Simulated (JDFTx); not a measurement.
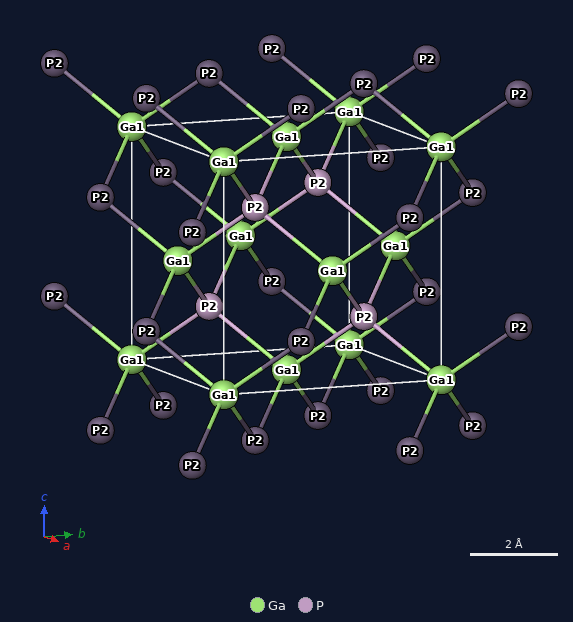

Fig. 1: The structure (ball-and-stick view of the cell 4 times as large as that of the calculation, set on its symmetry axes, seen slightly off an axis; neighbours outside the cell are drawn fainter; atoms are numbered from 1 in the order of the input). An atom can appear more than once, as a periodic image.

# Band-structure run of GaP

GaP (2 atoms in the cell), computed with Kohn-Sham DFT of a periodic cell, r2SCAN, SG15-PBE-1.2, no spin polarisation (JDFTx 1.7.0 (patched build)).

The structure derives from an entry of the Crystallography Open Database.

**The program's output**
```
*************** JDFTx 1.7.0 (patched build) ***************

Input parsed successfully to the following command list (including defaults):
[... the input with its defaults ...]

---------- Initializing the Grid ----------
R =
[            0      5.14998      5.14998  ]
[      5.14998            0      5.14998  ]
[      5.14998      5.14998            0  ]
unit cell volume = 273.178
G =
[  -0.610021   0.610021   0.610021  ]
[   0.610021  -0.610021   0.610021  ]
[   0.610021   0.610021  -0.610021  ]
Minimum fftbox size, Smin = [  60  60  60  ]
Chosen fftbox size, S = [  60  60  60  ]

---------- Initializing tighter grid for wavefunction operations ----------
R =
[            0      5.14998      5.14998  ]
[      5.14998            0      5.14998  ]
[      5.14998      5.14998            0  ]
unit cell volume = 273.178
G =
[  -0.610021   0.610021   0.610021  ]
[   0.610021  -0.610021   0.610021  ]
[   0.610021   0.610021  -0.610021  ]
Minimum fftbox size, Smin = [  44  44  44  ]
Chosen fftbox size, S = [  48  48  48  ]

---------- Exchange Correlation functional ----------
Initialized LibXC exchange functional 'Re-regularized SCAN exchange by Furness et al'
Initialized LibXC correlation functional 'Re-regularized SCAN correlation by Furness et al'

---------- Setting up pseudopotentials ----------
Width of ionic core gaussian charges (only for fluid interactions / plotting) set to 0

Reading pseudopotential file 'pseudo/Ga.upf':
  'Ga' pseudopotential, 'PBE' functional
  Generated using ONCVPSP code by D. R. Hamann
  13 valence electrons, 0 orbitals, 6 projectors, 602 radial grid points, with lMax = 2
  Core radius for overlap checks: 2.11 bohrs.

Reading pseudopotential file 'pseudo/P.upf':
  'P' pseudopotential, 'PBE' functional
  Generated using ONCVPSP code by D. R. Hamann
  5 valence electrons, 0 orbitals, 4 projectors, 602 radial grid points, with lMax = 1
  Core radius for overlap checks: 1.79 bohrs.

Initialized 2 species with 2 total atoms.

Folded 50 k-points by 1x1x1 to 50 k-points.

---------- Setting up k-points, bands, fillings ----------
No reducable k-points.
Computing the number of bands and number of electrons
Calculating initial fillings.
nElectrons:  18.000000   nBands: 15   nStates: 50

----- Setting up reduced wavefunction bases (one per k-point) -----
average nbasis = 3298.780 , ideal nbasis = 3300.879

---------- Setting up ewald sum ----------
Optimum gaussian width for ewald sums = 2.339030 bohr.
Real space sum over 1331 unit cells with max indices [  5  5  5  ]
Reciprocal space sum over 2197 terms with max indices [  6  6  6  ]

---------- Allocating electronic variables ----------
Reading n from file 'run.n' ... done
Reading tau from file 'run.tau' ... done
Initializing wave functions:  (No orbitals for LCAO)  bandwidth-limited random numbers

----------- Band structure minimization -------------
Minimization will be done independently for each quantum number.

---- Minimization of quantum number:     0  [ +0.0000000 +0.0000000 +0.0000000 ]  0.040000000 ----
BandDavidson: Iter:   0  Eband: +0.335491828221450
BandDavidson: Iter:   1  Eband: +0.279333943492471  dEband: -5.615788e-02
BandDavidson: Iter:   2  Eband: +0.239633254701945  dEband: -3.970069e-02
BandDavidson: Iter:   3  Eband: +0.181560495077119  dEband: -5.807276e-02
[... 850 lines of inner loops ...]
BandDavidson: Iter:  12  Eband: +0.101450494215025  dEband: -2.801791e-06
BandDavidson: Iter:  13  Eband: +0.101449717836090  dEband: -7.763789e-07
BandDavidson: Converged (dEband<1.000000e-06)
	FillingsUpdate:  mu: +0.309345878  nElectrons: 18.000000

Dumping 'bands.eigStats' ...
	eMin: -0.260897 at state 7 ( [ +0.500000 +0.000000 +0.500000 ] spin 0 )
	HOMO: +0.275471 at state 20 ( [ +0.000000 +0.000000 +0.000000 ] spin 0 )
	mu  : +0.309346
	LUMO: +0.341626 at state 6 ( [ +0.428571 +0.000000 +0.428571 ] spin 0 )
	eMax: +0.760734 at state 35 ( [ +0.500000 +0.333333 -0.333333 ] spin 0 )
	HOMO-LUMO gap: +0.066155
	Optical gap  : +0.073537 at state 20 ( [ +0.000000 +0.000000 +0.000000 ] spin 0 )
Done!
```

This output came from the following input.

**The input**
```
lattice \
    0.0000000000     5.1499761211     5.1499761211 \
    5.1499761211     0.0000000000     5.1499761211 \
    5.1499761211     5.1499761211     0.0000000000
coords-type Cartesian
ion Ga     0.0000000000     0.0000000000     0.0000000000 1
ion P      7.7249641817     7.7249641817     7.7249641817 1

ion-species pseudo/Ga.upf
ion-species pseudo/P.upf
elec-cutoff 40 320
elec-ex-corr mgga-x-r2scan mgga-c-r2scan
elec-smearing Fermi 0.0018374661
elec-n-bands 15
electronic-minimize nIterations 30 energyDiffThreshold 1e-06
davidson-band-ratio 1.3
forces-output-coords Cartesian
include path.kpoints
symmetries none
fix-electron-density run.$VAR

dump-name bands.$VAR
dump End Ecomponents EigStats BandEigs Kpoints Forces
```

**File path.kpoints**
```
kpoint +0.0000000000 +0.0000000000 +0.0000000000 0.020000000000
kpoint +0.0714285714 +0.0000000000 +0.0714285714 0.020000000000
kpoint +0.1428571429 +0.0000000000 +0.1428571429 0.020000000000
kpoint +0.2142857143 +0.0000000000 +0.2142857143 0.020000000000
kpoint +0.2857142857 +0.0000000000 +0.2857142857 0.020000000000
kpoint +0.3571428571 +0.0000000000 +0.3571428571 0.020000000000
kpoint +0.4285714286 +0.0000000000 +0.4285714286 0.020000000000
kpoint +0.5000000000 +0.0000000000 +0.5000000000 0.020000000000
kpoint +0.5000000000 +0.0833333333 +0.5833333333 0.020000000000
kpoint +0.5000000000 +0.1666666667 +0.6666666667 0.020000000000
kpoint +0.5000000000 +0.2500000000 +0.7500000000 0.020000000000
kpoint +0.4375000000 +0.3125000000 +0.7500000000 0.020000000000
kpoint +0.3750000000 +0.3750000000 +0.7500000000 0.020000000000
kpoint +0.3281250000 +0.3281250000 +0.6562500000 0.020000000000
kpoint +0.2812500000 +0.2812500000 +0.5625000000 0.020000000000
kpoint +0.2343750000 +0.2343750000 +0.4687500000 0.020000000000
kpoint +0.1875000000 +0.1875000000 +0.3750000000 0.020000000000
kpoint +0.1406250000 +0.1406250000 +0.2812500000 0.020000000000
kpoint +0.0937500000 +0.0937500000 +0.1875000000 0.020000000000
kpoint +0.0468750000 +0.0468750000 +0.0937500000 0.020000000000
kpoint +0.0000000000 +0.0000000000 +0.0000000000 0.020000000000
kpoint +0.0833333333 +0.0833333333 +0.0833333333 0.020000000000
kpoint +0.1666666667 +0.1666666667 +0.1666666667 0.020000000000
kpoint +0.2500000000 +0.2500000000 +0.2500000000 0.020000000000
kpoint +0.3333333333 +0.3333333333 +0.3333333333 0.020000000000
kpoint +0.4166666667 +0.4166666667 +0.4166666667 0.020000000000
kpoint +0.5000000000 +0.5000000000 +0.5000000000 0.020000000000
kpoint +0.5250000000 +0.4500000000 +0.5250000000 0.020000000000
kpoint +0.5500000000 +0.4000000000 +0.5500000000 0.020000000000
kpoint +0.5750000000 +0.3500000000 +0.5750000000 0.020000000000
kpoint +0.6000000000 +0.3000000000 +0.6000000000 0.020000000000
kpoint +0.6250000000 +0.2500000000 +0.6250000000 0.020000000000
kpoint +0.5625000000 +0.2500000000 +0.6875000000 0.020000000000
kpoint +0.5000000000 +0.2500000000 +0.7500000000 0.020000000000
kpoint +0.5000000000 +0.2916666667 +0.7083333333 0.020000000000
kpoint +0.5000000000 +0.3333333333 +0.6666666667 0.020000000000
kpoint +0.5000000000 +0.3750000000 +0.6250000000 0.020000000000
kpoint +0.5000000000 +0.4166666667 +0.5833333333 0.020000000000
kpoint +0.5000000000 +0.4583333333 +0.5416666667 0.020000000000
kpoint +0.5000000000 +0.5000000000 +0.5000000000 0.020000000000
kpoint +0.4791666667 +0.4791666667 +0.5416666667 0.020000000000
kpoint +0.4583333333 +0.4583333333 +0.5833333333 0.020000000000
kpoint +0.4375000000 +0.4375000000 +0.6250000000 0.020000000000
kpoint +0.4166666667 +0.4166666667 +0.6666666667 0.020000000000
kpoint +0.3958333333 +0.3958333333 +0.7083333333 0.020000000000
kpoint +0.3750000000 +0.3750000000 +0.7500000000 0.020000000000
kpoint +0.6250000000 +0.2500000000 +0.6250000000 0.020000000000
kpoint +0.5833333333 +0.1666666667 +0.5833333333 0.020000000000
kpoint +0.5416666667 +0.0833333333 +0.5416666667 0.020000000000
kpoint +0.5000000000 +0.0000000000 +0.5000000000 0.020000000000
```

Run as:
```bash
jdftx -c 1 -i bands.in -o bands.out
```

**Summary**

- outcome: converged
- space group (tolerance 0.01 Å): F-43m (216)
- electrons treated: 18
- gap on the band path: 1.80 eV
- hardware: 1 thread of Intel Xeon (Sapphire Rapids), 32 GiB of memory available, shared host
- wall time: 1.8 min
- peak memory: 0.11 GiB

**Notes**

Points of doubt noted for this run: coarse mesh; metagga forces on grid. The k-point mesh is coarse for a cell of this size, so the results may not be converged.
